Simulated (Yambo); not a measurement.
System: zincblende AlP, space group F-43m, 2 atoms in the primitive cell; cubic a = 5.451 Å. Starting point: PBEsol, PseudoDojo 0.4.1 SR PBEsol standard, no spin polarisation, no spin-orbit coupling, 8×8×8 k mesh, 599 eV cutoff, fixed occupations (Yambo 5.3.0). Many-body step: HF with cutoff of exchange and Vxc 44 Ry.

In PBEsol the smallest gap over these k points is 1.43 eV, with direct gaps of 3.21 eV at Γ and 3.56 eV at X.

**What does HF give?**

Over the k points that were corrected, the smallest gap goes from 1.43 eV in PBEsol (Γ to X) to 7.29 eV in HF (Γ to X), a change of +5.86 eV (+411 %). Counted from the valence top, the lowest empty level moves by +6.48 eV at Γ and +5.86 eV at X: a spread of 0.62 eV on a mean of 6.17 eV, so one scissor shift doesn't describe this level. Only two empty levels a point were corrected, so a higher one could drop under them. The top filled level also moves against the valence top, by −0.88 eV at X.

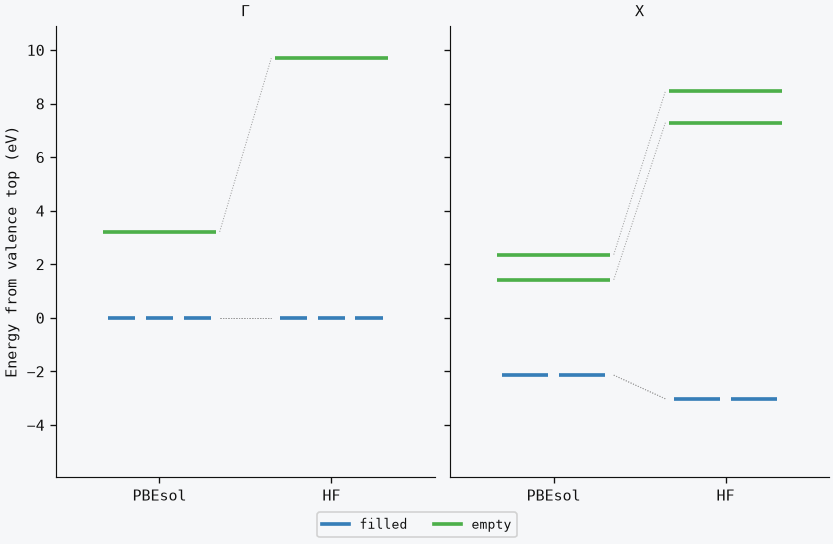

Levels at Γ and X in PBEsol and in HF, each set counted from its own valence top. Only the states that were corrected are drawn, so degenerate partners can be missing.

| k point | PBEsol direct gap (eV) | HF direct gap (eV) |
| --- | --- | --- |
| Γ | 3.21 | 9.70 |
| X | 3.56 | 10.31 |

Hartree-Fock has no screening and overstates gaps by far.

Timing: the Yambo run behind this (2 atoms in its input) took 4 s of wall time on one thread of Intel Xeon at 2.5 GHz (Skylake/Cascade Lake). The host was shared with other jobs, which can slow a run. The ground-state run before it isn't counted.
